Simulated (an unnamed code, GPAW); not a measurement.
Misses of the computed equilibrium volume against measured values for 14 crystals, in order of the measured value (5.67 to 30.32 Å³/atom). Calculated with the unnamed code, GPAW for static lattices; spin-orbit coupling is off unless named.

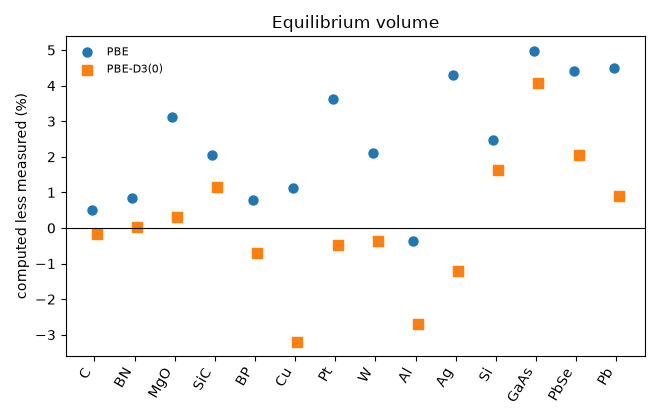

Which level lies closest to the measurements, and where is the worst miss?

Answer. PBE-D3(0) lies closest. Mean absolute errors: PBE-D3(0) 1.4, PBE 2.5 %; mean signed errors: PBE +2.5, PBE-D3(0) +0.1. The worst miss is PBE on GaAs (+5.0). Measured values as reported or quoted in arxiv:1010.2317; pmc:9505936, doi:10.3390/ma15186229; arxiv:cond-mat/0702656; pmc:10490242, doi:10.3390/nano13172448; COD entry, doi:10.1063/1.1698520; arxiv:1906.04101; arxiv:2311.02034; arxiv:2412.16732; COD entry, doi:10.1021/ja01156a043; arxiv:1608.01376; arxiv:1807.05012; pmc:10405594, doi:10.1107/S1600576723004302; COD entry, doi:10.1107/S0108270187091509.

The unnamed code was a development build.
